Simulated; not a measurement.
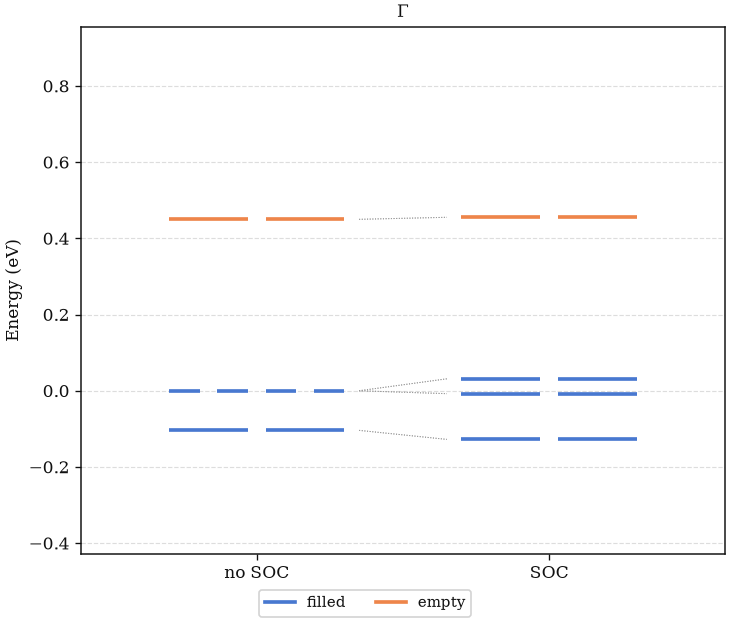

Levels at Γ, each bar one state with spin counted. Zero is the valence top without spin-orbit coupling, and the two sets are aligned on the mean of the six top valence states at Γ.

System: wurtzite InP, space group P6_3mc, 4 atoms in the cell, volume scaled by a factor 1.02; a = 4.196 Å, c = 6.885 Å (hexagonal axes). Run without spin-orbit coupling: PBEsol, built-in PAW, 7×7×4 k mesh, 420 eV cutoff, Fermi-Dirac smearing of 0.05 eV. Run with it: PBEsol, built-in PAW, 7×7×4 k mesh, 420 eV cutoff, Fermi-Dirac smearing of 0.05 eV. Neither carries moments.

> How does spin-orbit coupling change the valence top at Γ?

Without it a twofold level lies 0.104 eV above a single one. The coupling mixes them into three pairs, the lower two 0.039 and 0.159 eV under the top one.

> What happens to the direct gaps?

The vertical gap goes from 0.45 to 0.42 eV at Γ.

The PAW data sets were made with another functional. LDA, GGA and most meta-GGA functionals understate gaps. The usual form of InP is zincblende.

Wall time of the runs with 4 atoms in the input: PBEsol single point, 2.3 s on 2 threads of Arm Neoverse V2; PBEsol single point with spin-orbit coupling, 26 s on 2 threads of Intel Xeon at 2.5 GHz (Skylake/Cascade Lake). Each time covers all that its run computed. The hosts were shared, so the times are rough. The program was a development build.
